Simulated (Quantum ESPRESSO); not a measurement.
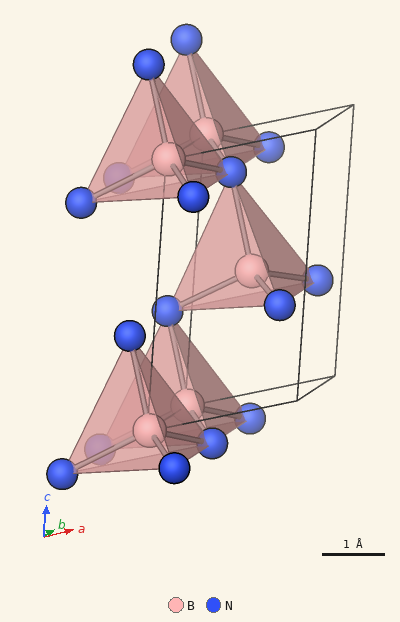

Figure 1. The input geometry (polyhedral view of the cell of the calculation, seen slightly off an axis; polyhedra are completed across the faces of the cell). An atom can appear more than once, as a periodic image.

Single-point calculation of BN

BN (P1, 4 atoms in the cell), computed with Kohn-Sham DFT of a periodic cell, PBE, SSSP 1.3 efficiency PBE, no spin polarisation (Quantum ESPRESSO 7.5).

The structure derives from a Materials Project entry.

## What the program printed
```
energy -728.00999272 eV
forces (eV/A)
[[-0.031322  2.077478 -1.534565]
 [-1.044283  1.371859  0.778117]
 [ 0.150049 -2.12053  -0.152112]
 [ 0.925555 -1.328807  0.908562]]
stress (eV/A^3, Voigt)
[-0.00642343 -0.00281507 -0.00490388  0.00520504 -0.00535286  0.00582571]
Fermi level 13.5060 eV
```

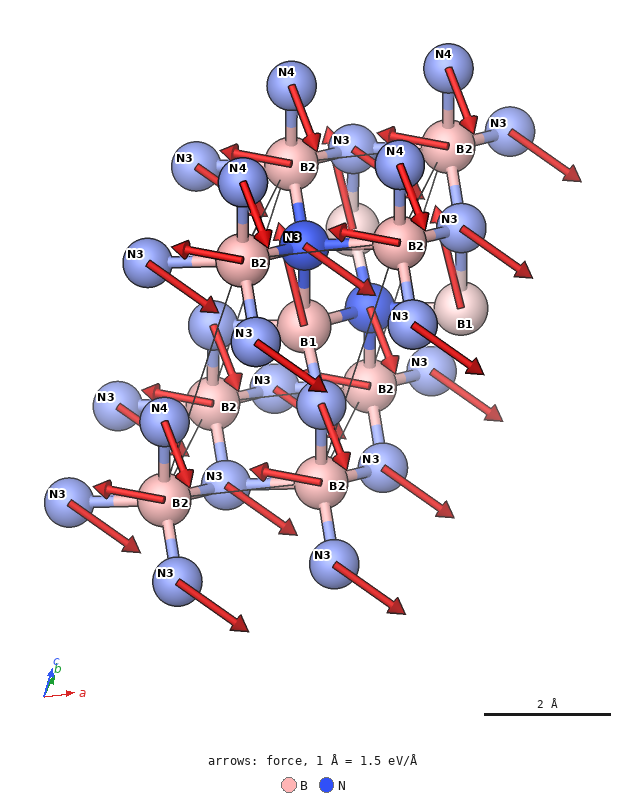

Figure 2. Forces on the atoms as red arrows (ball-and-stick view of the cell of the calculation, seen at an oblique angle; neighbours outside the cell are drawn fainter; atoms are numbered from 1 in the order of the input). The largest act on B1 (2.58 eV/Å); N3 (2.13 eV/Å); B2 (1.89 eV/Å); N4 (1.86 eV/Å). The geometry is not a stationary point of this energy.

The run was set up as follows.

## Input
```python
import numpy as np
from ase.calculators.espresso import Espresso, EspressoProfile
from ase import Atoms

atoms = Atoms(['B', 'B', 'N', 'N'],
              cell=[[0.0, -1.813001, -1.813001], [-1.813001, 0.0, -1.813001], [1.813001, 1.813001, -3.626002]],
              scaled_positions=[[0.51185252, 0.49475475, 0.48825672], [0.02069998, 0.98515003, 0.00254072], [0.35294649, 0.37998179, 0.88148745], [0.86450101, 0.89011343, 0.37771511]],
              pbc=True)

input_data = {
    'control': {'calculation': 'scf', 'prefix': 'pwscf', 'outdir': './tmp', 'tprnfor': True, 'tstress': True, 'disk_io': 'nowf'},
    'system': {'ecutwfc': 60.0, 'ecutrho': 480.0, 'nbnd': 14, 'occupations': 'smearing', 'smearing': 'fd', 'degauss': 0.00367493},
    'electrons': {'conv_thr': 8e-10, 'electron_maxstep': 120, 'mixing_beta': 0.5},
}
pseudopotentials = {'N': 'N.pbe-n-radius_5.UPF', 'B': 'b_pbe_v1.4.uspp.F.UPF'}
profile = EspressoProfile(command='pw.x', pseudo_dir='pseudo')
dft = Espresso(profile=profile, input_data=input_data, pseudopotentials=pseudopotentials, kpts=(12, 12, 7), koffset=(0, 0, 0))
atoms.calc = dft

print(f'energy {atoms.get_potential_energy():.8f} eV')
print('forces (eV/A)')
print(np.round(atoms.get_forces(), 6))
print('stress (eV/A^3, Voigt)')
print(np.round(atoms.get_stress(), 8))
print(f'Fermi level {dft.get_fermi_level():.4f} eV')
```

Command:
```bash
OMP_NUM_THREADS=1 python run.py
```

## Summary

| quantity | value |
| --- | --- |
| outcome | converged |
| space group (tolerance 0.01 Å) | P1 (1) |
| electrons treated | 16 |
| free energy | −728.0101 eV |
| Fermi energy | 13.506 eV |
| gap on the k-point mesh | 3.69 eV |
| pressure | 0.76 GPa |
| largest force (length of the vector) | 2.583 eV/Å |
| hardware | 1 thread of AMD EPYC (Zen 3), 16 GiB of memory available, shared host |
| wall time | 5.1 min |
| peak memory | 0.43 GiB |
